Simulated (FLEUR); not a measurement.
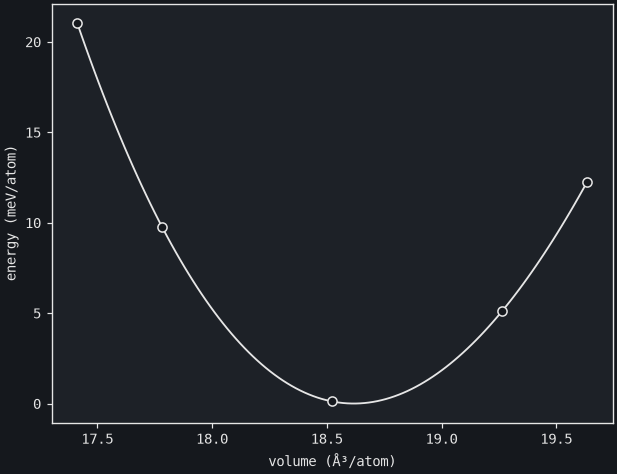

**Figure.** Energy against volume for Ge, space group I4_1/amd (No. 141).

A third-order Birch–Murnaghan fit gives V0 = 18.62 Å³/atom, B0 = 77.3 GPa and B′ = 4.0. The energy is 21.06 meV/atom at volume 17.41 Å³/atom and 12.28 meV/atom at 19.64 Å³/atom; the lowest computed point is at volume 18.52 Å³/atom (0.12 meV/atom).

Computed with FLEUR MaX-R8.1 (later development tree): all-electron LAPW DFT, no spin polarisation; energies at scaled volumes of the given cell, shape and fractions fixed, counted from the fit's minimum, third-order Birch-Murnaghan fit. Level: SCAN.

k mesh 11×11×11; occupations Fermi–Dirac; smearing width 0.05 eV; potentials all electron; program settings basis FLAPW, kmax 4.34 1/bohr.

Cell as given: a = 3.900 Å, b = 3.900 Å, c = 3.900 Å, α = 97.38°, β = 97.38°, γ = 138.01°; 2 atoms.

Note: the atomic fractions, and in a volume scan the shape, are frozen while scaling, which makes layered, chain and framework solids too stiff.
